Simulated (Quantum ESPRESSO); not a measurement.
## Single-point calculation of SiO$_{2}$

- system: SiO$_{2}$ (9 atoms in the cell)
- method: Kohn-Sham DFT of a periodic cell, PBE, unnamed-code NC SR PBE, no spin polarisation (Quantum ESPRESSO 7.5)

The structure derives from a Materials Project entry.

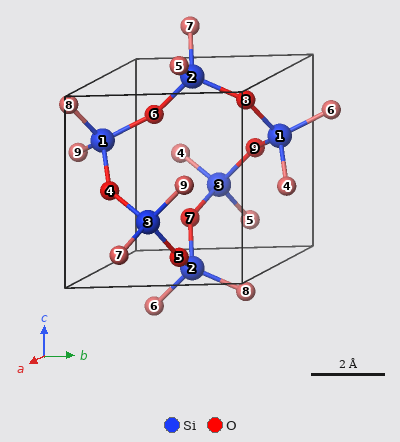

Figure 1. The structure (ball-and-stick view of the cell of the calculation, seen slightly off an axis; neighbours outside the cell are drawn fainter; atoms are numbered from 1 in the order of the input). An atom can appear more than once, as a periodic image. Near neighbours in the periodic cell (some may lie outside the picture): Si has 4 O at 1.61 to 1.62 Å; O has 2 Si at 1.61 to 1.62 Å.

## Key numbers

| quantity | value |
| --- | --- |
| outcome | converged |
| space group (tolerance 0.01 Å) | P3₂21 (154) |
| electrons treated | 48 |
| free energy | −3140.8450 eV |
| Fermi energy | 7.135 eV |
| gap on the k-point mesh | 5.97 eV |
| pressure | 5.63 GPa |
| largest force (length of the vector) | 0.280 eV/Å |
| hardware | 1 thread of Arm Neoverse V2, 24 GiB of memory available, shared host |
| wall time | 2.5 min |
| peak memory | 0.23 GiB |

The cell is under a pressure of 5.6 GPa at this level, so it is not at its volume of zero pressure.

## The input
```
&CONTROL
  calculation = 'scf'
  prefix = 'pwscf'
  outdir = './tmp'
  pseudo_dir = './pseudo'
  tprnfor = .true.
  tstress = .true.
  disk_io = 'nowf'
/
&SYSTEM
  ibrav = 0
  nat = 9
  ntyp = 2
  ecutwfc = 91
  nbnd = 33
  occupations = 'smearing'
  smearing = 'fd'
  degauss = 0.00073499
/
&ELECTRONS
  conv_thr = 1.8d-09
  electron_maxstep = 120
  mixing_beta = 0.5
/
ATOMIC_SPECIES
Si    28.0850 Si.upf
O     15.9990 O.upf
CELL_PARAMETERS angstrom
   4.9165578074    0.0000000000    0.0000000000
  -2.4582789037    4.2578639604    0.0000000000
   0.0000000000    0.0000000000    5.4316252501
ATOMIC_POSITIONS crystal
Si     0.4687982300    0.0000000000    0.6666666667
Si     0.5312017700    0.5312017700    0.0000000000
Si     0.0000000000    0.4687982300    0.3333333333
O      0.7314397900    0.1445383600    0.4521804000
O      0.8554616400    0.5869014300    0.1188470667
O      0.4130985700    0.2685602100    0.7855137333
O      0.2685602100    0.4130985700    0.2144862667
O      0.5869014300    0.8554616400    0.8811529333
O      0.1445383600    0.7314397900    0.5478196000
K_POINTS automatic
5 5 4 0 0 0
```

Launch command:
```bash
OMP_NUM_THREADS=1 pw.x -in pw.in > pw.out
```

## Output
```
This program is part of the open-source Quantum ESPRESSO suite
     for quantum simulation of materials; please cite
         "P. Giannozzi et al., J. Phys.:Condens. Matter 21 395502 (2009);
         "P. Giannozzi et al., J. Phys.:Condens. Matter 29 465901 (2017);
         "P. Giannozzi et al., J. Chem. Phys. 152 154105 (2020);
          URL
     in publications or presentations arising from this work. More details at

     Message from routine setup:
     using ibrav=0 with symmetry is DISCOURAGED, use correct ibrav instead

     G-vector sticks info
     --------------------
     sticks:   dense  smooth     PW     G-vecs:    dense   smooth      PW
     Sum        2161    2161    595                89883    89883   13143

     Using Slab Decomposition

     bravais-lattice index     =            0
     lattice parameter (alat)  =       9.2909  a.u.
     unit-cell volume          =     767.3250 (a.u.)^3
     number of atoms/cell      =            9
     number of atomic types    =            2
     number of electrons       =        48.00
     number of Kohn-Sham states=           33
     kinetic-energy cutoff     =      91.0000  Ry
     charge density cutoff     =     364.0000  Ry
     scf convergence threshold =      1.8E-09
     mixing beta               =       0.5000
     number of iterations used =            8  plain     mixing
     Exchange-correlation= PBE
                           (   1   4   3   4   0   0   0)

     celldm(1)=   9.290948  celldm(2)=   0.000000  celldm(3)=   0.000000
     celldm(4)=   0.000000  celldm(5)=   0.000000  celldm(6)=   0.000000

     crystal axes: (cart. coord. in units of alat)
               a(1) = (   1.000000   0.000000   0.000000 )
               a(2) = (  -0.500000   0.866025   0.000000 )
               a(3) = (   0.000000   0.000000   1.104762 )

     reciprocal axes: (cart. coord. in units 2 pi/alat)
               b(1) = (  1.000000  0.577350 -0.000000 )
               b(2) = (  0.000000  1.154701  0.000000 )
               b(3) = (  0.000000 -0.000000  0.905173 )

     PseudoPot. # 1 for Si read from file:
     Si.upf
     Pseudo is Norm-conserving + core correction, Zval =  4.0
    unnamed make-channels, of a published file: Generated using ONCVPSP code by D. R.
     Using radial grid of 1510 points,  6 beta functions with:
                l(1) =   0
                l(2) =   0
                l(3) =   1
                l(4) =   1
                l(5) =   2
                l(6) =   2

     PseudoPot. # 2 for O  read from file:
     O.upf
     Pseudo is Norm-conserving + core correction, Zval =  6.0
    unnamed make-channels, of a published file: Generated using ONCVPSP code by D. R.
     Using radial grid of  936 points,  5 beta functions with:
                l(1) =   0
                l(2) =   0
                l(3) =   1
                l(4) =   1
                l(5) =   2

     atomic species   valence    mass     pseudopotential
     Si                4.00    28.08500     Si( 1.00)
     O                 6.00    15.99900     O ( 1.00)

      6 Sym. Ops. (no inversion) found ( 4 have fractional translation)

   Cartesian axes

     site n.     atom                  positions (alat units)
         1        Si     tau(   1) = (   0.4687982   0.0000000   0.7365079  )
         2        Si     tau(   2) = (   0.2656009   0.4600342   0.0000000  )
         3        Si     tau(   3) = (  -0.2343991   0.4059912   0.3682539  )
         4        O      tau(   4) = (   0.6591706   0.1251739   0.4995516  )
         5        O      tau(   5) = (   0.5620109   0.5082715   0.1312977  )
         6        O      tau(   6) = (   0.2788185   0.2325800   0.8678056  )
         7        O      tau(   7) = (   0.0620109   0.3577539   0.2369562  )
         8        O      tau(   8) = (   0.1591706   0.7408515   0.9734641  )
         9        O      tau(   9) = (  -0.2211815   0.6334454   0.6052102  )

     number of k points=    17  Fermi-Dirac smearing, width (Ry)=  0.0007
                       cart. coord. in units 2pi/alat
        k(    1) = (   0.0000000   0.0000000   0.0000000), wk =   0.0200000
        k(    2) = (   0.0000000   0.0000000   0.2262931), wk =   0.0400000
        k(    3) = (   0.0000000   0.0000000  -0.4525863), wk =   0.0200000
        k(    4) = (   0.0000000   0.2309401   0.0000000), wk =   0.1200000
        k(    5) = (   0.0000000   0.2309401   0.2262931), wk =   0.1200000
        k(    6) = (   0.0000000   0.2309401  -0.4525863), wk =   0.1200000
        k(    7) = (   0.0000000   0.4618802   0.0000000), wk =   0.1200000
        k(    8) = (   0.0000000   0.4618802   0.2262931), wk =   0.1200000
        k(    9) = (   0.0000000   0.4618802  -0.4525863), wk =   0.1200000
        k(   10) = (   0.2000000   0.3464102   0.0000000), wk =   0.1200000
        k(   11) = (   0.2000000   0.3464102   0.2262931), wk =   0.2400000
        k(   12) = (   0.2000000   0.3464102  -0.4525863), wk =   0.1200000
        k(   13) = (   0.2000000   0.5773503   0.0000000), wk =   0.1200000
        k(   14) = (   0.2000000   0.5773503   0.2262931), wk =   0.2400000
        k(   15) = (   0.2000000   0.5773503  -0.4525863), wk =   0.1200000
        k(   16) = (   0.0000000   0.2309401  -0.2262931), wk =   0.1200000
        k(   17) = (   0.0000000   0.4618802  -0.2262931), wk =   0.1200000

     Dense  grid:    89883 G-vectors     FFT dimensions: (  60,  60,  72)

     Initial potential from superposition of free atoms

     starting charge      47.9981, renormalised to      48.0000
     Starting wfcs are   36 randomized atomic wfcs

     Self-consistent Calculation

     iteration #  1     ecut=    91.00 Ry     beta= 0.50
     Davidson diagonalization with overlap
     ethr =  1.00E-02,  avg # of iterations =  3.5

     total energy              =    -230.15054247 Ry
     estimated scf accuracy    <       2.35267224 Ry

     iteration #  2     ecut=    91.00 Ry     beta= 0.50
     Davidson diagonalization with overlap
     ethr =  4.90E-03,  avg # of iterations =  2.0

     total energy              =    -230.81549174 Ry
     estimated scf accuracy    <       0.23867432 Ry

     iteration #  3     ecut=    91.00 Ry     beta= 0.50
     Davidson diagonalization with overlap
     ethr =  4.97E-04,  avg # of iterations =  4.0

     total energy              =    -230.84326113 Ry
     estimated scf accuracy    <       0.02181440 Ry

     iteration #  4     ecut=    91.00 Ry     beta= 0.50
     Davidson diagonalization with overlap
     ethr =  4.54E-05,  avg # of iterations =  8.5

     total energy              =    -230.84672432 Ry
     estimated scf accuracy    <       0.01012650 Ry

     iteration #  5     ecut=    91.00 Ry     beta= 0.50
     Davidson diagonalization with overlap
     ethr =  2.11E-05,  avg # of iterations =  2.6

     total energy              =    -230.84769365 Ry
     estimated scf accuracy    <       0.00051004 Ry

     iteration #  6     ecut=    91.00 Ry     beta= 0.50
     Davidson diagonalization with overlap
     ethr =  1.06E-06,  avg # of iterations =  5.7

     total energy              =    -230.84784476 Ry
     estimated scf accuracy    <       0.00000579 Ry

     iteration #  7     ecut=    91.00 Ry     beta= 0.50
     Davidson diagonalization with overlap
     ethr =  1.21E-08,  avg # of iterations =  4.1

     total energy              =    -230.84784718 Ry
     estimated scf accuracy    <       0.00001338 Ry

     iteration #  8     ecut=    91.00 Ry     beta= 0.50
     Davidson diagonalization with overlap
     ethr =  1.21E-08,  avg # of iterations =  3.1

     total energy              =    -230.84785099 Ry
     estimated scf accuracy    <       0.00000138 Ry

     iteration #  9     ecut=    91.00 Ry     beta= 0.50
     Davidson diagonalization with overlap
     ethr =  2.88E-09,  avg # of iterations =  2.0

     total energy              =    -230.84785124 Ry
     estimated scf accuracy    <          2.8E-09 Ry

     iteration # 10     ecut=    91.00 Ry     beta= 0.50
     Davidson diagonalization with overlap
     ethr =  5.86E-12,  avg # of iterations =  5.0

     total energy              =    -230.84785124 Ry
     estimated scf accuracy    <          9.2E-09 Ry

     iteration # 11     ecut=    91.00 Ry     beta= 0.50
     Davidson diagonalization with overlap
     ethr =  5.86E-12,  avg # of iterations =  3.0

     End of self-consistent calculation

          k = 0.0000 0.0000 0.0000 ( 11221 PWs)   bands (ev):

   -16.8812 -15.3677 -15.3677 -14.7134 -14.6884 -14.6884  -5.7277  -5.7277
    -2.9153  -2.8896  -2.7065  -2.7065  -0.4313  -0.4313  -0.1883   0.0453
     1.0093   1.0093   1.0365   1.4813   1.4813   1.8037   2.1743   2.1743
     8.4360  11.7652  11.7652  12.2068  12.2068  13.4148  14.0818  14.6702
    15.0739

          k = 0.0000 0.0000 0.2263 ( 11227 PWs)   bands (ev):

   -16.7607 -15.9194 -14.9178 -14.7124 -14.7015 -14.6738  -6.5156  -4.6998
    -3.1440  -2.9922  -2.9563  -2.3302  -0.5012  -0.2061  -0.1116   0.2370
     0.7343   0.8941   0.9887   1.0099   1.4188   1.9533   2.2581   2.3867
     9.0313  11.5675  11.6963  11.7381  12.6586  13.2163  13.6599  14.6082
    14.6085

          k = 0.0000 0.0000-0.4526 ( 11288 PWs)   bands (ev):

   -16.4194 -16.4194 -14.7398 -14.7090 -14.7090 -14.6672  -6.8133  -3.7471
    -3.7471  -3.0760  -3.0760  -2.1275  -0.2138  -0.2138  -0.1402   0.4914
     0.4914   0.6761   0.6761   0.9656   1.2920   2.2676   2.2676   2.3888
    10.3786  10.3786  11.5246  12.1636  12.1636  13.1121  14.0498  14.0498
    14.1925

          k = 0.0000 0.2309 0.0000 ( 11223 PWs)   bands (ev):

   -16.7653 -15.4961 -15.3502 -14.7520 -14.7116 -14.6926  -5.7793  -5.4725
    -2.9478  -2.9280  -2.8456  -2.5006  -0.5914  -0.3486  -0.1523   0.2606
     0.6363   0.9584   1.0110   1.4117   1.4888   1.6816   2.2355   2.2891
     9.0297  11.7420  11.8115  12.2647  12.4177  13.4646  13.6616  14.4826
    14.8454

          k = 0.0000 0.2309 0.2263 ( 11241 PWs)   bands (ev):

   -16.6562 -15.8965 -15.0561 -14.7487 -14.7047 -14.6966  -6.2909  -4.7416
    -3.3669  -2.9411  -2.7265  -2.3693  -0.6112  -0.1800  -0.0997   0.1600
     0.4900   0.9744   1.0497   1.1364   1.5610   1.7655   2.1306   2.4466
     9.5102  11.6749  11.8632  11.9521  12.6524  13.0491  13.5079  14.0855
    14.9009

          k = 0.0000 0.2309-0.4526 ( 11244 PWs)   bands (ev):

   -16.3886 -16.2979 -14.9006 -14.7585 -14.7167 -14.6877  -6.5238  -4.0382
    -3.8142  -2.9442  -2.8741  -2.2083  -0.4330  -0.4135  -0.0343   0.3116
     0.4209   0.8609   0.9542   1.1295   1.3799   2.1104   2.1383   2.3446
    10.6308  10.7265  11.7387  12.1667  12.3476  13.0495  13.5646  13.9489
    14.4476

          k = 0.0000 0.4619 0.0000 ( 11248 PWs)   bands (ev):

   -16.4799 -15.8231 -15.3194 -14.7838 -14.7436 -14.7134  -5.8584  -4.9687
    -3.2859  -2.9334  -2.8773  -2.1553  -0.6301  -0.3137  -0.1552   0.1761
     0.4380   0.7829   0.8821   1.3845   1.4645   1.6916   2.2234   2.4247
    10.2918  11.6492  11.9772  12.3158  12.9155  12.9960  13.4998  14.2536
    14.4083

          k = 0.0000 0.4619 0.2263 ( 11257 PWs)   bands (ev):

   -16.4225 -15.8817 -15.3364 -14.7800 -14.7426 -14.7102  -5.8790  -4.7987
    -3.6253  -2.9127  -2.5818  -2.2951  -0.6524  -0.4756  -0.0059   0.0638
     0.5273   0.8737   1.0894   1.3605   1.4275   1.8263   1.9691   2.4148
    10.5820  11.6823  12.1004  12.5717  12.8117  12.9131  13.0179  13.7605
    14.2537

          k = 0.0000 0.4619-0.4526 ( 11228 PWs)   bands (ev):

   -16.3358 -15.9884 -15.3180 -14.7987 -14.7357 -14.7075  -5.8882  -4.5955
    -3.8744  -2.8119  -2.5775  -2.3819  -0.6660  -0.6534   0.0947   0.2962
     0.4350   0.9854   1.1589   1.3158   1.5455   1.7582   1.9162   2.3055
    11.1739  11.5573  12.0468  12.2567  12.7099  13.0762  13.1140  13.7174
    13.8418

          k = 0.2000 0.3464 0.0000 ( 11260 PWs)   bands (ev):

   -16.5551 -15.7286 -15.3394 -14.7776 -14.7395 -14.7051  -5.8607  -5.0314
    -3.3514  -2.9191  -2.7709  -2.2343  -0.6060  -0.3622  -0.0694   0.2447
     0.3527   0.8048   1.0891   1.1678   1.5198   1.7042   2.2211   2.4112
     9.9582  11.8075  11.9375  12.4378  12.5995  13.1279  13.3941  14.3121
    14.7954

          k = 0.2000 0.3464 0.2263 ( 11262 PWs)   bands (ev):

   -16.4761 -15.8879 -15.2611 -14.7720 -14.7482 -14.7071  -5.9653  -4.7544
    -3.6429  -2.8787  -2.5777  -2.3608  -0.6879  -0.3069  -0.1295   0.1902
     0.5112   0.8610   1.0442   1.3125   1.5525   1.7057   2.0929   2.3705
    10.3102  11.6942  12.0807  12.3523  12.7263  12.9008  13.2844  14.0413
    14.4420

          k = 0.2000 0.3464-0.4526 ( 11216 PWs)   bands (ev):

   -16.3410 -16.0809 -15.2019 -14.7837 -14.7287 -14.7232  -6.0367  -4.4251
    -3.9304  -2.7670  -2.6886  -2.3431  -0.6590  -0.5364   0.0756   0.1689
     0.5227   0.8890   1.1656   1.3451   1.4806   1.8604   2.0347   2.2059
    11.0289  11.3351  11.9652  12.3750  12.6275  13.0614  13.1220  13.7878
    14.0478

          k = 0.2000 0.5774 0.0000 ( 11260 PWs)   bands (ev):

   -16.3015 -16.0002 -15.3375 -14.7857 -14.7439 -14.7230  -5.9129  -4.5814
    -3.7717  -2.8569  -2.7896  -2.0352  -0.5097  -0.4053  -0.3062   0.3308
     0.4399   0.7025   0.8141   1.2343   1.3820   1.9017   2.1500   2.4677
    10.9581  11.5074  11.9830  12.4771  13.0207  13.0340  13.4128  13.5318
    14.4163

          k = 0.2000 0.5774 0.2263 ( 11260 PWs)   bands (ev):

   -16.3060 -15.9210 -15.4116 -14.7858 -14.7670 -14.7172  -5.7474  -4.6828
    -3.9067  -2.8575  -2.5803  -2.2468  -0.6703  -0.4523  -0.1746   0.3514
     0.5374   0.6719   1.1270   1.2314   1.5219   1.8485   2.0202   2.3132
    11.1422  11.6495  12.0770  12.4889  12.7884  13.0289  13.3163  13.6915
    14.0854

          k = 0.2000 0.5774-0.4526 ( 11262 PWs)   bands (ev):

   -16.3080 -15.8111 -15.5196 -14.8049 -14.7450 -14.7368  -5.5043  -4.8870
    -3.9908  -2.6931  -2.5642  -2.4487  -0.7567  -0.5035  -0.1020   0.4341
     0.5088   0.7351   1.4195   1.4495   1.6139   1.6739   1.8620   2.1074
    11.3403  12.0236  12.2443  12.3610  12.5678  12.9650  13.1178  13.6124
    13.9623

          k = 0.0000 0.2309-0.2263 ( 11241 PWs)   bands (ev):

   -16.6550 -15.9023 -15.0399 -14.7417 -14.7327 -14.6875  -6.2895  -4.7410
    -3.3645  -2.9344  -2.7097  -2.4102  -0.6399  -0.1934  -0.0910   0.2534
     0.5379   0.8898   1.0061   1.1578   1.5309   1.8098   2.1845   2.3896
     9.5306  11.5980  11.7672  11.9493  12.7276  13.0963  13.8064  14.0053
    14.7992

          k = 0.0000 0.4619-0.2263 ( 11257 PWs)   bands (ev):

   -16.4171 -15.9024 -15.3080 -14.7845 -14.7549 -14.7069  -5.8762  -4.7961
    -3.6273  -2.8813  -2.5965  -2.3388  -0.7117  -0.4396  -0.0174   0.2241
     0.5770   0.7560   0.9779   1.3480   1.5925   1.6705   2.1454   2.3200
    10.6350  11.6292  11.8674  12.4934  12.7627  12.9472  13.6191  13.7935
    14.3430

     the Fermi energy is     7.1351 ev

!    total energy              =    -230.84785124 Ry
     estimated scf accuracy    <          2.8E-10 Ry
     smearing contrib. (-TS)   =       0.00000000 Ry
     internal energy E=F+TS    =    -230.84785124 Ry

     The total energy is F=E-TS. E is the sum of the following terms:
     one-electron contribution =    -103.48419554 Ry
     hartree contribution      =      78.48067504 Ry
     xc contribution           =     -66.92475213 Ry
     ewald contribution        =    -138.91957861 Ry

     convergence has been achieved in  11 iterations

     Forces acting on atoms (cartesian axes, Ry/au):

     atom    1 type  1   force =     0.00170055    0.00000000    0.00000000
     atom    2 type  1   force =    -0.00085027   -0.00147272   -0.00000000
     atom    3 type  1   force =    -0.00085027    0.00147272   -0.00000000
     atom    4 type  2   force =     0.00496008   -0.00794295   -0.00556427
     atom    5 type  2   force =     0.00439875    0.00826703   -0.00556427
     atom    6 type  2   force =    -0.00935883   -0.00032408   -0.00556427
     atom    7 type  2   force =     0.00439875   -0.00826703    0.00556427
     atom    8 type  2   force =     0.00496008    0.00794295    0.00556427
     atom    9 type  2   force =    -0.00935883    0.00032408    0.00556427

     Total force =     0.026844     Total SCF correction =     0.000015

     Computing stress (Cartesian axis) and pressure

          total   stress  (Ry/bohr**3)                   (kbar)     P=       56.32
   0.00038688   0.00000000   0.00000000           56.91        0.00        0.00
   0.00000000   0.00038688   0.00000000            0.00       56.91        0.00
   0.00000000   0.00000000   0.00037480            0.00        0.00       55.13

=------------------------------------------------------------------------------=
   JOB DONE.
=------------------------------------------------------------------------------=
```

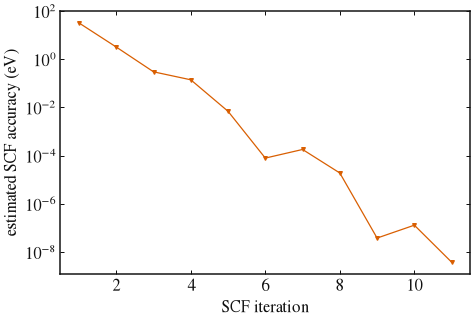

Figure 2. Convergence of the self-consistent field: estimated SCF accuracy against the iteration. The field takes 11 iterations in all.

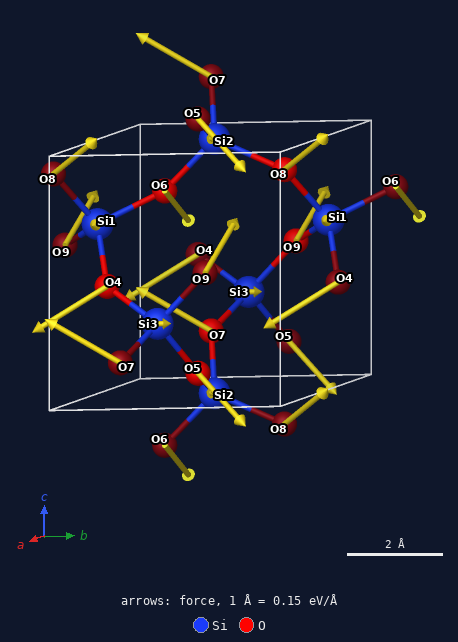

Figure 3. Forces on the atoms as yellow arrows (ball-and-stick view of the cell of the calculation, seen slightly off an axis; neighbours outside the cell are drawn fainter; atoms are numbered from 1 in the order of the input). The largest act on all 6 O atoms (0.28 eV/Å). The geometry is not a stationary point of this energy.
